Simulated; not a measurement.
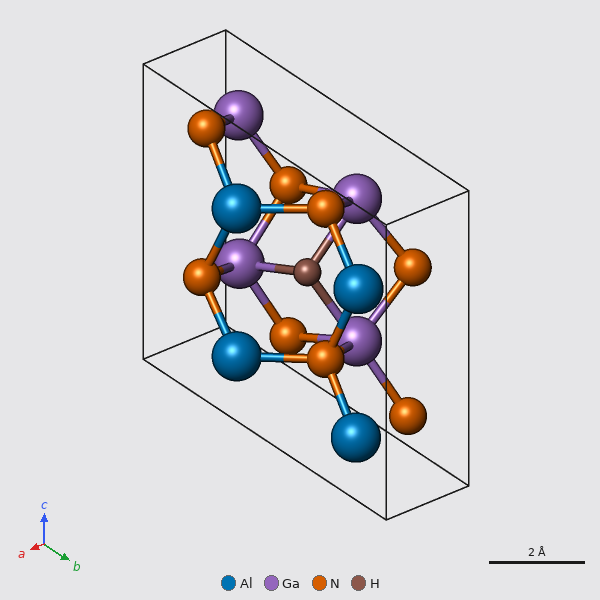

Ball-and-stick representation of a periodic structure, projected slightly off an axis. One supercell is outlined, and atoms on its boundary appear in each equivalent place. The host is AlGaN2, in a cell of 16 sites, and the cell carries a charge of -1.

> How does this supercell depart from the perfect host?

An interstitial hydrogen atom. It is bonded to three Ga in a trigonal pyramidal arrangement at about 1.9 Å.

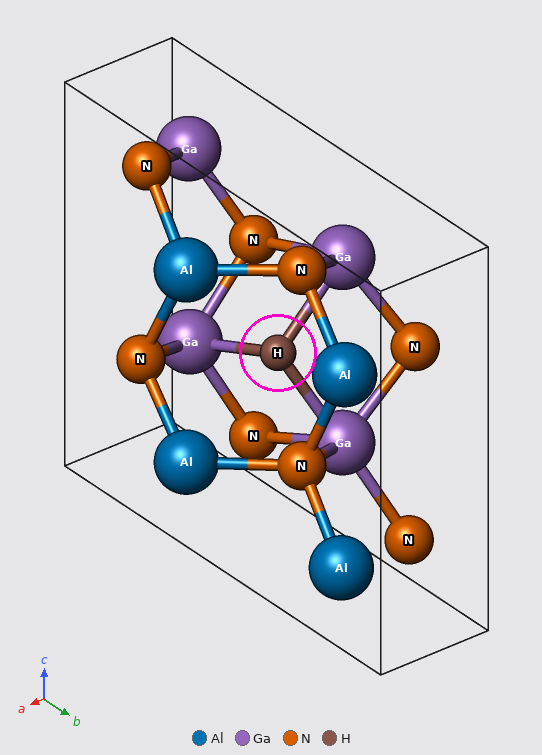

The same cell with a ring at the defect's site.

The atoms were relaxed in the host's cell with DFT PBE, scalar-relativistic, plane waves, PAW.

The PBE relaxation behind this (17 atoms in its input) took 7 s (wall time) on 4 threads of Arm Neoverse N1, with a peak memory of 0.43 GiB. The machine was shared, and the program was a development build.
